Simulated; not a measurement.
## A series of single points on TiMo

System: TiMo (Cmmm, 2 atoms in the cell).
Method: DFT LDA, scalar-relativistic, plane waves, PAW, no spin polarisation.

The 5 runs differ only in the geometry, by a strain of the cell at fixed fractional positions. Against run 3, the strain is εxx = η and εyy = η. The structure derives from a Materials Project entry.

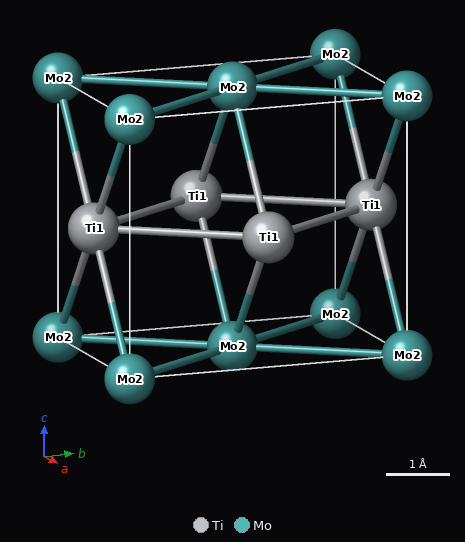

Figure 1. The structure of run 3 (ball-and-stick view of the cell 2 times as large as that of the calculation, set on its symmetry axes, seen slightly off an axis; atoms are numbered from 1 in the order of the input).

## Input of run 3
```yaml
crystal:
  lattice:
    - [1.60153986, -2.372224959, 0.0]
    - [1.60153986, 2.372224959, 0.0]
    - [0.0, 0.0, 4.2507215034]
  atoms:
    - { symbol: Ti, position: [0.5, 0.5, 0.5] }
    - { symbol: Mo, position: [0.0, 0.0, 0.0] }
basis:
  ecutwfc: 420
kpoints:
  mp_grid: { grid: [18, 18, 12] }
hamiltonian:
  xc: lda
scf:
  occupations: { method: gaussian, width: 0.15 }
output:
  forces: true
  stress: true
  eigenvalues: true
```

Lattice vectors (Å) and fractional positions of run 3:
```
   1.601540   -2.372225    0.000000
   1.601540    2.372225    0.000000
   0.000000    0.000000    4.250722
Ti  0.500000  0.500000  0.500000
Mo  0.000000  0.000000  0.000000
```

Run 2 differs from it as follows:
```diff
-    - [1.60153986, -2.372224959, 0.0]
-    - [1.60153986, 2.372224959, 0.0]
+    - [1.57763628, -2.3368186164, 0.0]
+    - [1.57763628, 2.3368186164, 0.0]
```

## Results, with one run withheld

| run | strain parameter η (%) | free energy per atom, from the lowest run given (meV) | pressure (GPa) |
| --- | --- | --- | --- |
| 1 | −2.4876 | 0.00 | −4.66 |
| 2 | −1.4925 | ? | ? |
| 3 | 0.0000 | 45.07 | −12.91 |
| 4 | 0.9950 | 75.22 | −15.67 |
| 5 | 1.4925 | 92.62 | −16.94 |

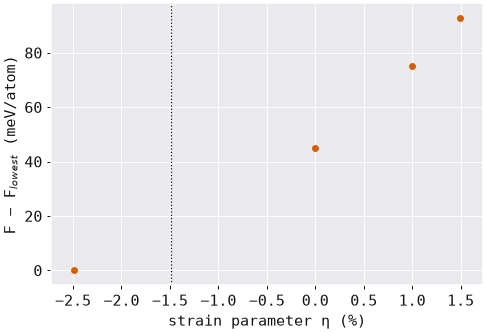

Figure 2. Free energy per atom of the runs given; the dotted line marks run 2.

What should run 2 give?

A quadratic polynomial in the coordinate, fitted to the 4 runs given, misses them by at most 0.10 meV per atom. With x = η − 0.0000, it reads F = 45.118 + 26.719 x + 3.4492 x² (meV per atom). At run 2 it gives 12.92 meV per atom, and the run itself gives 12.47. The fit has no minimum inside this range.

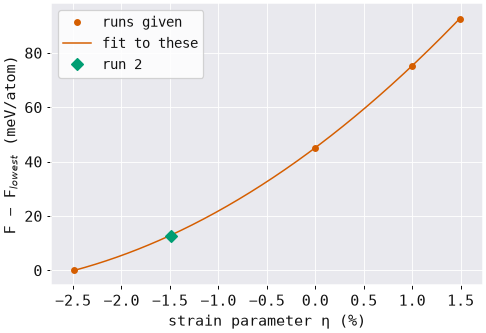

Figure 3. The fit and the withheld run.

## Output, shortened to warnings, some set-up lines, iterations and results (run 2)
```
Basis set: ecut = 420 eV, 613 PW (Γ)
Symmetry: 8 space group operations
k-points: 637 of 3888
Initial density: superposition of atomic densities (neutral atoms: chi_scale 0, normalization atom), corrected by the library's trained network
[...]
SCF iter   1: F=—  HF=-7293.375521 eV  |F-HF|=—  |Δ(HF+E_count)|=         —  Δρ=6.89e-3  dr2=6.42e-3  ethr=1.77e-3  ⟨swp⟩=4.8  Hψ=45827  notcnv=0
SCF iter   2: F=—  HF=-7293.375362 eV  |F-HF|=—  |Δ(HF+E_count)|=   1.58e-4  Δρ=3.99e-3  dr2=2.48e-3  ethr=2.47e-5  ⟨swp⟩=1.8  Hψ=17847  notcnv=0
SCF iter   3: F=—  HF=-7293.375032 eV  |F-HF|=—  |Δ(HF+E_count)|=   3.31e-4  Δρ=7.82e-4  dr2=2.74e-4  ethr=9.53e-6  ⟨swp⟩=2.3  Hψ=15590  notcnv=0
SCF iter   4: F=—  HF=-7293.374970 eV  |F-HF|=—  |Δ(HF+E_count)|=   6.13e-5  Δρ=1.57e-4  dr2=4.58e-6  ethr=1.06e-6  ⟨swp⟩=2.5  Hψ=17251  notcnv=0
SCF iter   5: F=—  HF=-7293.374971 eV  |F-HF|=—  |Δ(HF+E_count)|=   3.70e-7  Δρ=3.89e-5  dr2=6.52e-7  ethr=1.76e-8  ⟨swp⟩=2.0  Hψ=17657  notcnv=0
SCF iter   6: F=-7293.374970 eV  HF=-7293.374970 eV  |F-HF|=2.48e-8  |Δ(HF+E_count)|=   2.28e-7  Δρ=8.97e-6  dr2=2.93e-8  ethr=3.85e-10  ⟨swp⟩=5.1  Hψ=46520  notcnv=0
SCF 1 converged in 6 iterations: F = -7293.374970 eV  dr2 = 2.93e-8
SCF converged after 6 iterations
Free energy (F): -7293.374970 eV
Harris-Foulkes:  -7293.374970 eV  (|F-HF|=2.48e-8)
Internal energy: -7293.349953 eV  (E = F + TS)
E sigma→0 (E₀):  -7293.362462 eV
Entropy (-TS):   -0.025017 eV (-12.509 meV/atom)
Fermi energy:    17.290365 eV
--- Per-component energies (eV) ---
  E_band       = -200.914061
  E_kinetic    = 716.420307
  E_local      = -1570.528534  (includes V_loc(G=0)·N_el)
  E_nonlocal   = 160.739880
  E_hartree    = 581.845278
  E_xc         = -279.749503
  E_vxc        = -351.183751  (∫ρ·V_xc dr)
  E_paw        = -4088.989630  (= ΣΔE_a)
  E_vpaw       = -320.049156  (= ΣTr[D̂ρ^β])
  E_aug_tail   = 0.000135  (compensation charges beyond the density's cutoff)
  E_ewald      = -2813.886652
  E_core_change = 0.798767  (= ΣΔE_core)
  E_smearing   = -0.025017  (= −TS)
  E_closure    = -0.000000  (closes the sum)
  Σ components = -7293.374970   (vs F -7293.374970, Δ=0.00e0)
--- Forces (eV/Å), atoms counted from 1 ---
  atom   1  Ti     0.00000000     0.00000000     0.00000000
  atom   2  Mo    -0.00000000     0.00000000     0.00000000
  max |Σ_I F_I| component: 3.94e-31 eV/Å
--- Stress (GPa, compression-positive) ---
       -8.473586       0.000000       0.000000
        0.000000      -8.042897       0.000000
        0.000000       0.000000      -8.106258
  P = ⅓ Tr σ = -8.2076 GPa (-82.076 kbar)
```

Cost: 5 timed runs behind this (LDA single point; inputs of 2 atoms) took 17 to 23 s of wall time each (median 17 s), on one thread (processor not recorded). The program was a development build.
